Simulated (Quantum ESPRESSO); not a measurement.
**Single-point calculation of AlN (part 2 of 2)**

AlN (F-43m, 2 atoms in the cell); Kohn-Sham DFT of a periodic cell, rev-vdW-DF2, PseudoDojo 0.4.1 SR PBE standard, no spin polarisation (Quantum ESPRESSO 7.5); cutoff 1142.88 eV, 10×10×10 k-mesh, fermi-dirac of 0.05 eV. The structure derives from a Materials Project entry. The volume is scaled by 1.06.

Geometry of the input (Å; fractional positions):
```
0.0000  2.2268  2.2268
2.2268  0.0000  2.2268
2.2268  2.2268  0.0000
Al 0.0000  0.0000  0.0000
N  0.2500  0.2500  0.2500
```

The program's output, continued
```
     total energy              =     -25.63737825 Ry
     estimated scf accuracy    <       0.00123212 Ry

     iteration #  5     ecut=    84.00 Ry     beta= 0.50
     Davidson diagonalization with overlap
     ethr =  1.54E-05,  avg # of iterations =  1.7

     total energy              =     -25.63739471 Ry
     estimated scf accuracy    <       0.00011861 Ry

     iteration #  6     ecut=    84.00 Ry     beta= 0.50
     Davidson diagonalization with overlap
     ethr =  1.48E-06,  avg # of iterations =  3.5

     total energy              =     -25.63743142 Ry
     estimated scf accuracy    <       0.00010439 Ry

     iteration #  7     ecut=    84.00 Ry     beta= 0.50
     Davidson diagonalization with overlap
     ethr =  1.30E-06,  avg # of iterations =  1.0

     total energy              =     -25.63744136 Ry
     estimated scf accuracy    <       0.00000472 Ry

     iteration #  8     ecut=    84.00 Ry     beta= 0.50
     Davidson diagonalization with overlap
     ethr =  5.91E-08,  avg # of iterations =  1.8

     total energy              =     -25.63744140 Ry
     estimated scf accuracy    <       0.00000133 Ry

     iteration #  9     ecut=    84.00 Ry     beta= 0.50
     Davidson diagonalization with overlap
     ethr =  1.66E-08,  avg # of iterations =  2.0

     total energy              =     -25.63744161 Ry
     estimated scf accuracy    <       0.00000004 Ry

     iteration # 10     ecut=    84.00 Ry     beta= 0.50
     Davidson diagonalization with overlap
     ethr =  5.07E-10,  avg # of iterations =  3.0

     total energy              =     -25.63744163 Ry
     estimated scf accuracy    <          9.6E-09 Ry

     iteration # 11     ecut=    84.00 Ry     beta= 0.50
     Davidson diagonalization with overlap
     ethr =  1.20E-10,  avg # of iterations =  2.0

     total energy              =     -25.63744164 Ry
     estimated scf accuracy    <          8.2E-09 Ry

     iteration # 12     ecut=    84.00 Ry     beta= 0.50
     Davidson diagonalization with overlap
     ethr =  1.02E-10,  avg # of iterations =  1.0

     total energy              =     -25.63744164 Ry
     estimated scf accuracy    <          1.8E-09 Ry

     iteration # 13     ecut=    84.00 Ry     beta= 0.50
     Davidson diagonalization with overlap
     ethr =  2.28E-11,  avg # of iterations =  2.0

     End of self-consistent calculation

          k = 0.0000 0.0000 0.0000 (  1917 PWs)   bands (ev):

    -8.2904   6.3363   6.3363   6.3363  10.0671  18.4030  18.4030  18.4030
    23.6282

          k = 0.0707 0.0707-0.0707 (  1940 PWs)   bands (ev):

    -8.1540   5.5307   6.2856   6.2856  10.7383  18.0107  18.5277  18.5277
    22.3980

          k = 0.1414 0.1414-0.1414 (  1937 PWs)   bands (ev):

    -7.7670   3.9797   6.1593   6.1593  11.8597  17.2165  18.4927  18.4927
    21.8503

          k = 0.2121 0.2121-0.2121 (  1934 PWs)   bands (ev):

    -7.2087   2.4141   6.0144   6.0144  12.6995  16.4922  17.9194  17.9194
    22.7936

          k = 0.2828 0.2828-0.2828 (  1937 PWs)   bands (ev):

    -6.6570   1.2072   5.9053   5.9053  13.1210  16.0058  17.3707  17.3707
    23.3079

          k =-0.3536-0.3536 0.3536 (  1916 PWs)   bands (ev):

    -6.4096   0.7340   5.8653   5.8653  13.2381  15.8297  17.1667  17.1667
    23.5870

          k = 0.1414-0.0000 0.0000 (  1941 PWs)   bands (ev):

    -8.1087   5.5373   6.1386   6.1386  10.9405  17.7821  18.6641  18.6641
    20.6887

          k = 0.2121 0.0707-0.0707 (  1945 PWs)   bands (ev):

    -7.8054   4.3904   5.9408   6.0341  11.8288  17.1819  18.3424  18.8428
    20.0188

          k = 0.2828 0.1414-0.1414 (  1944 PWs)   bands (ev):

    -7.3019   2.9268   5.7729   5.8584  12.6880  16.4200  17.6187  18.5511
    20.9431

          k = 0.3536 0.2121-0.2121 (  1935 PWs)   bands (ev):

    -6.7367   1.6475   5.6233   5.6926  13.2586  15.5336  17.5935  17.9809
    22.2324

          k =-0.2828-0.4243 0.4243 (  1942 PWs)   bands (ev):

    -6.3673   0.9339   5.4200   5.7224  13.6300  14.9456  17.5694  17.7128
    23.5469

          k =-0.2121-0.3536 0.3536 (  1941 PWs)   bands (ev):

    -6.4503   1.0881   5.3192   5.8509  13.6757  15.0258  17.5086  17.7294
    23.9895

          k =-0.1414-0.2828 0.2828 (  1931 PWs)   bands (ev):

    -6.9206   2.0309   5.3619   6.0368  13.2792  15.8099  17.6625  17.8500
    22.1673

          k =-0.0707-0.2121 0.2121 (  1940 PWs)   bands (ev):

    -7.4874   3.3863   5.5610   6.2157  12.5278  16.8373  17.7989  18.4810
    20.7885

          k = 0.0000-0.1414 0.1414 (  1945 PWs)   bands (ev):

    -7.9339   4.7211   5.9134   6.3149  11.5109  17.5710  18.3838  18.6911
    20.8823

          k = 0.2828-0.0000 0.0000 (  1956 PWs)   bands (ev):

    -7.5953   4.1654   5.6635   5.6635  12.0813  16.6169  17.9751  19.3406
    19.3406

          k = 0.3536 0.0707-0.0707 (  1946 PWs)   bands (ev):

    -7.1773   3.2279   5.3882   5.4365  12.2972  16.2795  17.1667  19.4846
    20.1155

          k = 0.4243 0.1414-0.1414 (  1936 PWs)   bands (ev):

    -6.6591   2.1845   4.9598   5.3322  12.4999  15.9217  17.2374  19.1179
    21.0345

          k =-0.2121-0.4950 0.4950 (  1940 PWs)   bands (ev):

    -6.2450   1.4589   4.4988   5.3786  12.8248  15.4351  17.8682  18.6265
    21.9290

          k =-0.1414-0.4243 0.4243 (  1941 PWs)   bands (ev):

    -6.1815   1.3651   4.2026   5.5621  13.3997  15.0330  18.0098  18.3100
    23.1528

          k =-0.0707-0.3536 0.3536 (  1940 PWs)   bands (ev):

    -6.5136   1.9079   4.2267   5.8279  13.9855  14.9176  17.5665  18.2742
    22.2365

          k = 0.0000-0.2828 0.2828 (  1939 PWs)   bands (ev):

    -7.0252   2.6954   4.7139   6.0824  13.4809  15.9002  17.2477  18.4466
    20.8959

          k = 0.4243 0.0000-0.0000 (  1956 PWs)   bands (ev):

    -6.8610   2.9117   5.1430   5.1430  11.5146  15.6779  17.6457  20.2162
    20.2162

          k = 0.4950 0.0707-0.0707 (  1945 PWs)   bands (ev):

    -6.4386   2.3192   4.7007   4.9843  11.1589  15.5277  17.9378  20.3192
    20.7806

          k =-0.1414-0.5657 0.5657 (  1934 PWs)   bands (ev):

    -6.0680   1.9382   3.8920   5.0013  11.3968  15.8570  18.1403  19.9401
    21.0755

          k =-0.0707-0.4950 0.4950 (  1930 PWs)   bands (ev):

    -5.9388   1.9694   3.1566   5.1895  12.0403  16.0214  18.3193  19.4149
    21.4080

          k =-0.0000-0.4243 0.4243 (  1933 PWs)   bands (ev):

    -6.1258   2.0239   3.2302   5.4987  13.0063  15.6406  17.8833  18.8612
    22.8250

          k = 0.5657-0.0000 0.0000 (  1944 PWs)   bands (ev):

    -6.1448   1.9860   4.7634   4.7634  10.2071  14.9212  18.8810  21.0175
    21.0175

          k =-0.0707-0.6364 0.6364 (  1940 PWs)   bands (ev):

    -5.8993   1.7973   4.2478   4.7259  10.1998  15.0527  19.1598  20.9821
    21.1086

          k = 0.0000-0.5657 0.5657 (  1930 PWs)   bands (ev):

    -5.8214   2.0267   3.2930   4.8803  10.9350  15.7497  18.9689  20.3894
    20.7905

          k =-0.7071 0.0000 0.0000 (  1964 PWs)   bands (ev):

    -5.8275   1.6224   4.6266   4.6266   9.6619  14.6547  19.5297  21.3626
    21.3626

          k = 0.2828 0.1414 0.0000 (  1943 PWs)   bands (ev):

    -7.4431   3.5703   5.3772   5.9819  12.5174  16.7081  17.3922  19.0580
    20.0320

          k = 0.3536 0.2121-0.0707 (  1935 PWs)   bands (ev):

    -6.9274   2.4974   4.9269   5.8063  13.1431  15.8981  17.1654  18.7038
    20.9846

          k =-0.2828-0.4243 0.5657 (  1931 PWs)   bands (ev):

    -6.4293   1.5571   4.7070   5.5880  13.5370  15.0406  17.6644  18.2981
    22.3061

          k =-0.2121-0.3536 0.4950 (  1936 PWs)   bands (ev):

    -6.2109   1.1743   4.6487   5.4891  13.7266  14.6483  17.9536  18.1496
    23.2828

          k = 0.4243 0.1414-0.0000 (  1938 PWs)   bands (ev):

    -6.7514   2.6240   4.7965   5.2960  12.1297  16.1544  16.9646  19.7070
    20.6079

          k =-0.2121-0.4950 0.6364 (  1936 PWs)   bands (ev):

    -6.2985   2.0411   4.2343   5.0479  12.2452  16.1280  17.1582  19.4212
    21.4072

          k =-0.1414-0.4243 0.5657 (  1940 PWs)   bands (ev):

    -6.0248   1.7337   3.7572   5.0055  12.5806  15.8105  17.8588  19.0224
    22.0479

          k =-0.0707-0.3536 0.4950 (  1932 PWs)   bands (ev):

    -6.0973   1.8402   3.5961   5.2127  13.0498  15.5777  17.7395  18.8628
    22.5942

          k = 0.0000-0.2828 0.4243 (  1936 PWs)   bands (ev):

    -6.4662   2.1547   4.0178   5.5432  13.3809  15.5716  17.1398  18.8433
    21.6666

          k =-0.1414-0.5657 0.7071 (  1945 PWs)   bands (ev):

    -6.0941   2.0288   4.3769   4.5997  10.9509  15.5368  18.2771  20.2408
    21.3331

          k =-0.0707-0.4950 0.6364 (  1932 PWs)   bands (ev):

    -5.8672   2.0717   3.5196   4.5371  11.4135  16.0636  18.3389  19.5167
    21.7115

          k = 0.0000-0.4243 0.5657 (  1921 PWs)   bands (ev):

    -5.8720   2.3884   2.7802   4.7976  12.1754  16.2660  18.2143  18.9856
    21.9916

          k =-0.7071 0.1414 0.0000 (  1948 PWs)   bands (ev):

    -5.8107   1.8294   4.2293   4.2855  10.4711  15.3107  19.2178  20.1559
    21.6605

          k =-0.1414-0.4243 0.7071 (  1928 PWs)   bands (ev):

    -5.9777   2.1475   3.5303   4.5382  12.3480  16.7172  16.9637  19.2010
    22.2258

          k =-0.0707-0.3536 0.6364 (  1932 PWs)   bands (ev):

    -5.8470   2.3254   3.1503   4.2868  12.4260  16.6174  17.7005  18.6268
    22.6000

          k =-0.7071 0.2828 0.0000 (  1922 PWs)   bands (ev):

    -5.7830   2.3990   3.3809   3.8404  11.9620  16.7976  18.1737  18.2958
    22.4958

     the Fermi energy is     7.8496 ev

!    total energy              =     -25.63744164 Ry
     estimated scf accuracy    <          2.9E-10 Ry
     smearing contrib. (-TS)   =      -0.00000000 Ry
     internal energy E=F+TS    =     -25.63744164 Ry

     The total energy is F=E-TS. E is the sum of the following terms:
     one-electron contribution =      -1.54017331 Ry
     hartree contribution      =       5.76031374 Ry
     xc contribution           =      -8.47695725 Ry
     ewald contribution        =     -21.38062481 Ry

     convergence has been achieved in  13 iterations

     Forces acting on atoms (cartesian axes, Ry/au):

     atom    1 type  1   force =    -0.00000000   -0.00000000   -0.00000000
     atom    2 type  2   force =    -0.00000000   -0.00000000    0.00000000

     Total force =     0.000000     Total SCF correction =     0.000000

     Computing stress (Cartesian axis) and pressure

          total   stress  (Ry/bohr**3)                   (kbar)     P=      -66.74
  -0.00045368   0.00000000   0.00000000          -66.74        0.00        0.00
   0.00000000  -0.00045368  -0.00000000            0.00      -66.74       -0.00
   0.00000000  -0.00000000  -0.00045368            0.00       -0.00      -66.74

=------------------------------------------------------------------------------=
   JOB DONE.
=------------------------------------------------------------------------------=
```

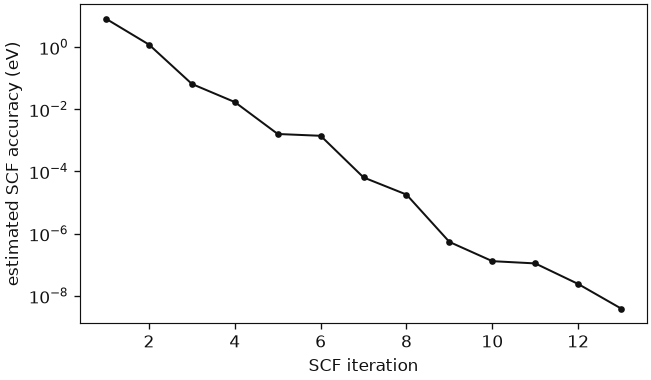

Convergence of the self-consistent field: estimated SCF accuracy against the iteration. The field takes 13 iterations in all.

Run time: the rev-vdW-DF2 single point behind this (2 atoms in its input) took 68 s (wall time) on one thread of Arm Neoverse V2. Command: `OMP_NUM_THREADS=1 pw.x -in pw.in > pw.out`. The host was shared, so the time is rough.
